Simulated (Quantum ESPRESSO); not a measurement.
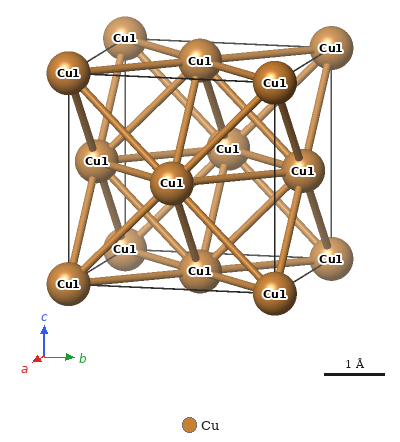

**Figure 1.** The structure (ball-and-stick view of the cell 4 times as large as that of the calculation, set on its symmetry axes, seen slightly off an axis; atoms are numbered from 1 in the order of the input). Near neighbours in the crystal (not all of them lie inside the picture): Cu has 12 Cu at 2.56 Å.

# Wannier calculation of Cu (part 1 of 2)

- system: Cu (Fm-3m, 1 atom in the cell)
- method: Kohn-Sham DFT of a periodic cell, PBE, DFT+U, JTH 2.0 PBE, no spin polarisation (Quantum ESPRESSO 7.5)

The structure derives from an entry of the Crystallography Open Database.

What the program printed
```
This program is part of the open-source Quantum ESPRESSO suite
     for quantum simulation of materials; please cite
         "P. Giannozzi et al., J. Phys.:Condens. Matter 21 395502 (2009);
         "P. Giannozzi et al., J. Phys.:Condens. Matter 29 465901 (2017);
         "P. Giannozzi et al., J. Chem. Phys. 152 154105 (2020);
          URL
     in publications or presentations arising from this work. More details at

     file Cu.GGA_PBE-JTH.UPF: wavefunction(s)  3S 3P 0P 3D 0D renormalized
     Message from routine setup:
     using ibrav=0 with symmetry is DISCOURAGED, use correct ibrav instead

     G-vector sticks info
     --------------------
     sticks:   dense  smooth     PW     G-vecs:    dense   smooth      PW
     Sum         349     235     85                 4279     2277     531

     Using Slab Decomposition

     bravais-lattice index     =            0
     lattice parameter (alat)  =       4.8305  a.u.
     unit-cell volume          =      79.7006 (a.u.)^3
     number of atoms/cell      =            1
     number of atomic types    =            1
     number of electrons       =        19.00
     number of Kohn-Sham states=           19
     kinetic-energy cutoff     =      36.0000  Ry
     charge density cutoff     =     216.0000  Ry
     scf convergence threshold =      2.0E-10
     mixing beta               =       0.3000
     number of iterations used =            8  plain     mixing
     Exchange-correlation= SLA PW PBX PBC
                           (   1   4   3   4   0   0   0)
     Hubbard projectors: atomic
     Hubbard parameters of DFT+U (Dudarev formulation) in eV:
     U(Cu-3d) =  4.0000

     Internal variables: lda_plus_u =T, lda_plus_u_kind = 0

     Internal variables: orbital_resolved =F, hub_pot_fix =F, apply_U = F

     celldm(1)=   4.830501  celldm(2)=   0.000000  celldm(3)=   0.000000
     celldm(4)=   0.000000  celldm(5)=   0.000000  celldm(6)=   0.000000

     crystal axes: (cart. coord. in units of alat)
               a(1) = (   0.000000   0.707107   0.707107 )
               a(2) = (   0.707107   0.000000   0.707107 )
               a(3) = (   0.707107   0.707107   0.000000 )

     reciprocal axes: (cart. coord. in units 2 pi/alat)
               b(1) = ( -0.707107  0.707107  0.707107 )
               b(2) = (  0.707107 -0.707107  0.707107 )
               b(3) = (  0.707107  0.707107 -0.707107 )

     PseudoPot. # 1 for Cu read from file:
     Cu.GGA_PBE-JTH.UPF
     Pseudo is Projector augmented-wave + core cor, Zval = 19.0
     Generated using ATOMPAW code
     Shape of augmentation charge: SINC**2
     Using radial grid of 1047 points,  6 beta functions with:
                l(1) =   0
                l(2) =   0
                l(3) =   1
                l(4) =   1
                l(5) =   2
                l(6) =   2
     Q(r) pseudized with 0 coefficients

     atomic species   valence    mass     pseudopotential
     Cu               19.00    63.54600     Cu( 1.00)

     48 Sym. Ops., with inversion, found

   Cartesian axes

     site n.     atom                  positions (alat units)
         1        Cu     tau(   1) = (   0.0000000   0.0000000   0.0000000  )

     number of k points=    47  Fermi-Dirac smearing, width (Ry)=  0.0037
                       cart. coord. in units 2pi/alat
        k(    1) = (   0.0000000   0.0000000   0.0000000), wk =   0.0020000
        k(    2) = (   0.0707107   0.0707107  -0.0707107), wk =   0.0160000
        k(    3) = (   0.1414214   0.1414214  -0.1414214), wk =   0.0160000
        k(    4) = (   0.2121320   0.2121320  -0.2121320), wk =   0.0160000
        k(    5) = (   0.2828427   0.2828427  -0.2828427), wk =   0.0160000
        k(    6) = (  -0.3535534  -0.3535534   0.3535534), wk =   0.0080000
        k(    7) = (   0.1414214  -0.0000000   0.0000000), wk =   0.0120000
        k(    8) = (   0.2121320   0.0707107  -0.0707107), wk =   0.0480000
        k(    9) = (   0.2828427   0.1414214  -0.1414214), wk =   0.0480000
        k(   10) = (   0.3535534   0.2121320  -0.2121320), wk =   0.0480000
        k(   11) = (  -0.2828427  -0.4242641   0.4242641), wk =   0.0480000
        k(   12) = (  -0.2121320  -0.3535534   0.3535534), wk =   0.0480000
        k(   13) = (  -0.1414214  -0.2828427   0.2828427), wk =   0.0480000
        k(   14) = (  -0.0707107  -0.2121320   0.2121320), wk =   0.0480000
        k(   15) = (   0.0000000  -0.1414214   0.1414214), wk =   0.0240000
        k(   16) = (   0.2828427  -0.0000000   0.0000000), wk =   0.0120000
        k(   17) = (   0.3535534   0.0707107  -0.0707107), wk =   0.0480000
        k(   18) = (   0.4242641   0.1414214  -0.1414214), wk =   0.0480000
        k(   19) = (  -0.2121320  -0.4949747   0.4949747), wk =   0.0480000
        k(   20) = (  -0.1414214  -0.4242641   0.4242641), wk =   0.0480000
        k(   21) = (  -0.0707107  -0.3535534   0.3535534), wk =   0.0480000
        k(   22) = (   0.0000000  -0.2828427   0.2828427), wk =   0.0240000
        k(   23) = (   0.4242641   0.0000000  -0.0000000), wk =   0.0120000
        k(   24) = (   0.4949747   0.0707107  -0.0707107), wk =   0.0480000
        k(   25) = (  -0.1414214  -0.5656854   0.5656854), wk =   0.0480000
        k(   26) = (  -0.0707107  -0.4949747   0.4949747), wk =   0.0480000
        k(   27) = (  -0.0000000  -0.4242641   0.4242641), wk =   0.0240000
        k(   28) = (   0.5656854  -0.0000000   0.0000000), wk =   0.0120000
        k(   29) = (  -0.0707107  -0.6363961   0.6363961), wk =   0.0480000
        k(   30) = (   0.0000000  -0.5656854   0.5656854), wk =   0.0240000
        k(   31) = (  -0.7071068   0.0000000   0.0000000), wk =   0.0060000
        k(   32) = (   0.2828427   0.1414214   0.0000000), wk =   0.0480000
        k(   33) = (   0.3535534   0.2121320  -0.0707107), wk =   0.0960000
        k(   34) = (  -0.2828427  -0.4242641   0.5656854), wk =   0.0960000
        k(   35) = (  -0.2121320  -0.3535534   0.4949747), wk =   0.0480000
        k(   36) = (   0.4242641   0.1414214  -0.0000000), wk =   0.0480000
        k(   37) = (  -0.2121320  -0.4949747   0.6363961), wk =   0.0960000
        k(   38) = (  -0.1414214  -0.4242641   0.5656854), wk =   0.0960000
        k(   39) = (  -0.0707107  -0.3535534   0.4949747), wk =   0.0960000
        k(   40) = (   0.0000000  -0.2828427   0.4242641), wk =   0.0480000
        k(   41) = (  -0.1414214  -0.5656854   0.7071068), wk =   0.0480000
        k(   42) = (  -0.0707107  -0.4949747   0.6363961), wk =   0.0960000
        k(   43) = (  -0.0000000  -0.4242641   0.5656854), wk =   0.0480000
        k(   44) = (  -0.7071068   0.1414214   0.0000000), wk =   0.0240000
        k(   45) = (  -0.1414214  -0.4242641   0.7071068), wk =   0.0480000
        k(   46) = (  -0.0707107  -0.3535534   0.6363961), wk =   0.0480000
        k(   47) = (  -0.7071068   0.2828427   0.0000000), wk =   0.0240000

     Dense  grid:     4279 G-vectors     FFT dimensions: (  24,  24,  24)

     Smooth grid:     2277 G-vectors     FFT dimensions: (  20,  20,  20)

     Check: negative core charge=   -0.000011

     Initial potential from superposition of free atoms

     starting charge      18.9997, renormalised to      19.0000

     STARTING HUBBARD OCCUPATIONS:

     =================== HUBBARD OCCUPATIONS ===================
     ------------------------ ATOM    1 ------------------------
     Tr[ns(  1)] =  10.00000
     eigenvalues:
       1.000  1.000  1.000  1.000  1.000
     eigenvectors (columns):
       1.000  0.000  0.000  0.000  0.000
       0.000  1.000  0.000  0.000  0.000
       0.000  0.000  1.000  0.000  0.000
       0.000  0.000  0.000  1.000  0.000
       0.000  0.000  0.000  0.000  1.000
     occupation matrix ns (before diag.):
       1.000  0.000  0.000  0.000  0.000
       0.000  1.000  0.000  0.000  0.000
       0.000  0.000  1.000  0.000  0.000
       0.000  0.000  0.000  1.000  0.000
       0.000  0.000  0.000  0.000  1.000

     Number of occupied Hubbard levels =   10.0000

     Atomic wfc used for Hubbard projectors are NOT orthogonalized

     Starting wfcs are   18 randomized atomic wfcs +    1 random wfcs

     Self-consistent Calculation

     iteration #  1     ecut=    36.00 Ry     beta= 0.30
     Davidson diagonalization with overlap
     ethr =  1.00E-02,  avg # of iterations =  6.3

     =================== HUBBARD OCCUPATIONS ===================
     ------------------------ ATOM    1 ------------------------
     Tr[ns(  1)] =   9.74051
     eigenvalues:
       0.970  0.970  0.970  0.981  0.981
     eigenvectors (columns):
      -0.000 -0.000 -0.000  0.275 -0.961
      -0.282  0.687 -0.669 -0.000  0.000
      -0.364  0.569  0.738 -0.000 -0.000
       0.000  0.000  0.000 -0.961 -0.275
       0.888  0.451  0.089  0.000 -0.000
     occupation matrix ns (before diag.):
       0.981 -0.000  0.000  0.000  0.000
      -0.000  0.970 -0.000  0.000  0.000
       0.000 -0.000  0.970  0.000  0.000
       0.000  0.000  0.000  0.981 -0.000
       0.000  0.000  0.000 -0.000  0.970

     Number of occupied Hubbard levels =    9.7405

     Threshold (ethr) on eigenvalues was too large:
     Diagonalizing with lowered threshold

     Davidson diagonalization with overlap
     ethr =  9.21E-04,  avg # of iterations =  1.0

     total energy              =    -486.78754005 Ry
     estimated scf accuracy    <       0.17464329 Ry

     iteration #  2     ecut=    36.00 Ry     beta= 0.30
     Davidson diagonalization with overlap
     ethr =  9.19E-04,  avg # of iterations =  2.1

     total energy              =    -486.85176909 Ry
     estimated scf accuracy    <       0.00721251 Ry

     iteration #  3     ecut=    36.00 Ry     beta= 0.30
     Davidson diagonalization with overlap
     ethr =  3.80E-05,  avg # of iterations =  3.1

     total energy              =    -486.85503856 Ry
     estimated scf accuracy    <       0.00111595 Ry

     iteration #  4     ecut=    36.00 Ry     beta= 0.30
     Davidson diagonalization with overlap
     ethr =  5.87E-06,  avg # of iterations =  1.9

     total energy              =    -486.85504830 Ry
     estimated scf accuracy    <       0.00004106 Ry

     iteration #  5     ecut=    36.00 Ry     beta= 0.30
     Davidson diagonalization with overlap
     ethr =  2.16E-07,  avg # of iterations =  2.4

     total energy              =    -486.85507320 Ry
     estimated scf accuracy    <       0.00000918 Ry

     iteration #  6     ecut=    36.00 Ry     beta= 0.30
     Davidson diagonalization with overlap
     ethr =  4.83E-08,  avg # of iterations =  1.0

     total energy              =    -486.85507490 Ry
     estimated scf accuracy    <          3.5E-09 Ry

     iteration #  7     ecut=    36.00 Ry     beta= 0.30
     Davidson diagonalization with overlap
     ethr =  1.86E-11,  avg # of iterations =  3.7

     total energy              =    -486.85507491 Ry
     estimated scf accuracy    <          3.3E-10 Ry

     iteration #  8     ecut=    36.00 Ry     beta= 0.30
     Davidson diagonalization with overlap
     ethr =  1.75E-12,  avg # of iterations =  1.6

     End of self-consistent calculation

     =================== HUBBARD OCCUPATIONS ===================
     ------------------------ ATOM    1 ------------------------
     Tr[ns(  1)] =   9.88852
     eigenvalues:
       0.987  0.987  0.987  0.991  0.991
     eigenvectors (columns):
      -0.000 -0.000 -0.000  0.444 -0.896
      -0.294  0.709 -0.642 -0.000  0.000
      -0.372  0.534  0.759 -0.000 -0.000
       0.000  0.000  0.000 -0.896 -0.444
       0.881  0.462  0.107  0.000 -0.000
     occupation matrix ns (before diag.):
       0.991 -0.000  0.000  0.000  0.000
      -0.000  0.987 -0.000  0.000  0.000
       0.000 -0.000  0.987  0.000  0.000
       0.000  0.000  0.000  0.991 -0.000
       0.000  0.000  0.000 -0.000  0.987

     Number of occupied Hubbard levels =    9.8885

          k = 0.0000 0.0000 0.0000 (   283 PWs)   bands (ev):

   -92.3139 -49.6363 -49.6363 -49.6363  10.5390  15.2922  15.2922  15.2922
    16.2041  16.2041  42.7071  45.2751  45.2751  45.2751  47.6701  47.6701
    47.6701  51.2808  56.4829

          k = 0.0707 0.0707-0.0707 (   295 PWs)   bands (ev):

   -92.3131 -49.6496 -49.6392 -49.6392  10.8889  15.2064  15.3629  15.3629
    16.1766  16.1766  40.0857  43.4068  44.3393  44.3393  49.1140  49.1140
    49.5599  53.6160  53.6176

          k = 0.1414 0.1414-0.1414 (   295 PWs)   bands (ev):

   -92.3152 -49.6759 -49.6437 -49.6437  11.7552  15.1446  15.4668  15.4668
    16.2011  16.2011  34.9179  42.8740  43.2209  43.2209  49.5868  49.7097
    49.7097  52.6607  52.6607

          k = 0.2121 0.2121-0.2121 (   290 PWs)   bands (ev):

   -92.3220 -49.7090 -49.6477 -49.6477  12.5525  15.4081  15.4081  15.7397
    16.4403  16.4403  30.0779  42.0900  42.5043  42.5043  47.3552  47.3552
    49.8254  56.0187  56.0187

          k = 0.2828 0.2828-0.2828 (   281 PWs)   bands (ev):

   -92.3274 -49.7322 -49.6514 -49.6514  12.8101  15.2839  15.2839  16.7280
    16.7280  17.4434  25.9550  41.3818  42.1789  42.1789  45.6391  45.6391
    50.1537  60.1550  60.1550

          k =-0.3536-0.3536 0.3536 (   272 PWs)   bands (ev):

   -92.3290 -49.7407 -49.6516 -49.6516  12.8372  15.2299  15.2299  16.8511
    16.8511  18.8687  23.7690  41.1075  42.1126  42.1126  45.0050  45.0050
    50.2880  63.6846  63.6846

          k = 0.1414-0.0000 0.0000 (   299 PWs)   bands (ev):

   -92.3127 -49.6495 -49.6424 -49.6424  11.0020  15.1253  15.4163  15.4163
    16.0699  16.2604  41.3778  42.1864  42.1864  43.6002  49.6752  50.0475
    51.0331  51.0331  54.4395

          k = 0.2121 0.0707-0.0707 (   297 PWs)   bands (ev):

   -92.3134 -49.6689 -49.6479 -49.6448  11.6989  14.9436  15.5332  15.5530
    16.0598  16.3279  36.8742  40.6138  41.4307  44.6976  46.7460  50.0621
    52.6996  53.0483  55.7285

          k = 0.2828 0.1414-0.1414 (   296 PWs)   bands (ev):

   -92.3177 -49.6990 -49.6528 -49.6502  12.5827  14.9835  15.3955  15.5674
    16.5249  16.5952  31.8780  39.6765  40.7041  43.0586  48.0357  49.7600
    51.0849  53.6231  57.9222

          k = 0.3536 0.2121-0.2121 (   291 PWs)   bands (ev):

   -92.3219 -49.7249 -49.6566 -49.6558  13.0090  15.1755  15.4578  15.6000
    16.7708  17.8174  27.4427  39.4347  39.7590  41.3476  48.1845  49.0488
    51.4368  55.2050  61.7185

          k =-0.2828-0.4243 0.4243 (   288 PWs)   bands (ev):

   -92.3232 -49.7397 -49.6607 -49.6561  13.0697  15.0793  15.3649  16.1017
    16.8568  19.6073  24.1876  38.4592  39.9665  41.0186  47.5557  47.9477
    52.3284  59.0419  63.8233

          k =-0.2121-0.3536 0.3536 (   283 PWs)   bands (ev):

   -92.3229 -49.7349 -49.6619 -49.6532  13.0709  15.1256  15.3660  16.0787
    16.6976  19.0921  25.0414  37.5752  41.3165  41.5478  46.6636  47.9285
    52.7576  59.2812  61.2208

          k =-0.1414-0.2828 0.2828 (   292 PWs)   bands (ev):

   -92.3208 -49.7169 -49.6602 -49.6492  12.9528  15.2571  15.4706  15.4815
    16.3542  17.5232  28.8489  37.3458  42.7699  43.4452  46.3512  47.7683
    53.2754  54.8110  57.7419

          k =-0.0707-0.2121 0.2121 (   292 PWs)   bands (ev):

   -92.3163 -49.6882 -49.6538 -49.6437  12.3264  14.9423  15.4741  15.5913
    16.0251  16.7007  33.5032  37.7581  44.4907  46.1643  46.6530  47.0736
    50.9105  53.7985  55.8480

          k = 0.0000-0.1414 0.1414 (   301 PWs)   bands (ev):

   -92.3132 -49.6628 -49.6470 -49.6416  11.4175  15.0443  15.4768  15.4794
    16.0346  16.3082  38.3112  39.0880  44.9152  46.6069  47.5115  48.1927
    49.7660  53.7126  54.3048

          k = 0.2828-0.0000 0.0000 (   295 PWs)   bands (ev):

   -92.3127 -49.6741 -49.6529 -49.6529  12.1134  14.6992  15.7775  15.7775
    15.9323  16.4106  38.6365  38.6365  39.6448  40.6492  43.7667  54.8538
    55.2623  55.2623  58.5474

          k = 0.3536 0.0707-0.0707 (   297 PWs)   bands (ev):

   -92.3140 -49.6954 -49.6593 -49.6593  12.7961  14.4773  15.5772  15.9157
    16.5698  16.6914  34.1721  37.3598  38.5303  40.2797  44.0653  54.3329
    55.2218  57.2690  60.2363

          k = 0.4243 0.1414-0.1414 (   290 PWs)   bands (ev):

   -92.3141 -49.7170 -49.6664 -49.6630  13.3606  14.4698  15.3312  15.8540
    16.8041  18.2374  29.5464  36.2785  36.8767  39.9730  47.6326  53.1915
    53.1941  57.5660  63.8041

          k =-0.2121-0.4950 0.4950 (   289 PWs)   bands (ev):

   -92.3121 -49.7316 -49.6757 -49.6628  13.5677  14.5835  15.3516  15.7396
    16.8792  20.4765  25.5996  34.4145  37.2644  40.0072  51.3702  51.5101
    52.9988  57.7960  64.2558

          k =-0.1414-0.4243 0.4243 (   289 PWs)   bands (ev):

   -92.3113 -49.7310 -49.6830 -49.6593  13.6506  14.6965  15.3520  15.6750
    16.7006  21.3022  24.6207  33.1683  38.5297  40.5325  50.4029  51.0377
    57.5177  58.1716  59.1514

          k =-0.0707-0.3536 0.3536 (   293 PWs)   bands (ev):

   -92.3134 -49.7203 -49.6813 -49.6545  13.6724  14.9134  14.9791  15.7044
    16.3332  19.2221  28.1732  32.6287  40.5785  41.6539  49.8754  49.9037
    54.4216  56.7521  60.0170

          k = 0.0000-0.2828 0.2828 (   295 PWs)   bands (ev):

   -92.3158 -49.7038 -49.6708 -49.6482  13.2078  14.6701  15.2690  15.8068
    15.9442  17.6989  32.3333  33.1041  43.2572  43.3672  48.0098  49.8889
    50.3358  55.0393  60.0773

          k = 0.4243 0.0000-0.0000 (   298 PWs)   bands (ev):

   -92.3127 -49.7052 -49.6665 -49.6665  12.9603  14.1834  16.2987  16.2987
    16.5994  16.7929  35.5082  35.7221  35.7221  38.4521  41.1783  59.2947
    59.2947  60.6753  60.9608

          k = 0.4950 0.0707-0.0707 (   297 PWs)   bands (ev):

   -92.3105 -49.7200 -49.6744 -49.6711  13.1971  14.0131  16.0828  16.3570
    16.8088  18.4825  32.1060  32.9382  34.9132  39.0136  42.6532  57.8053
    58.5310  62.9565  64.7608

          k =-0.1414-0.5657 0.5657 (   294 PWs)   bands (ev):

   -92.3057 -49.7277 -49.6865 -49.6717  13.5251  14.0274  15.6960  16.2442
    16.9112  20.9503  27.9859  30.8592  35.0493  39.2123  46.6694  55.8913
    56.9378  63.6254  65.0303

          k =-0.0707-0.4950 0.4950 (   282 PWs)   bands (ev):

   -92.3025 -49.7213 -49.6993 -49.6671  13.9056  14.1768  15.2879  16.1095
    16.7559  23.6641  24.7627  29.4611  36.1357  39.6117  51.5625  54.4462
    55.3137  59.9265  61.5725

          k =-0.0000-0.4243 0.4243 (   285 PWs)   bands (ev):

   -92.3053 -49.7165 -49.7006 -49.6609  14.1512  14.4940  14.8495  15.9518
    16.4791  21.4082  27.3299  29.2443  38.0412  40.4218  52.8924  53.0605
    55.7305  56.7506  58.9535

          k = 0.5657-0.0000 0.0000 (   290 PWs)   bands (ev):
```

Timing: the Quantum ESPRESSO run behind this took 1.7 min of wall time on one thread of Intel Xeon Platinum 8488C (Sapphire Rapids). The host was shared, so the time is rough.
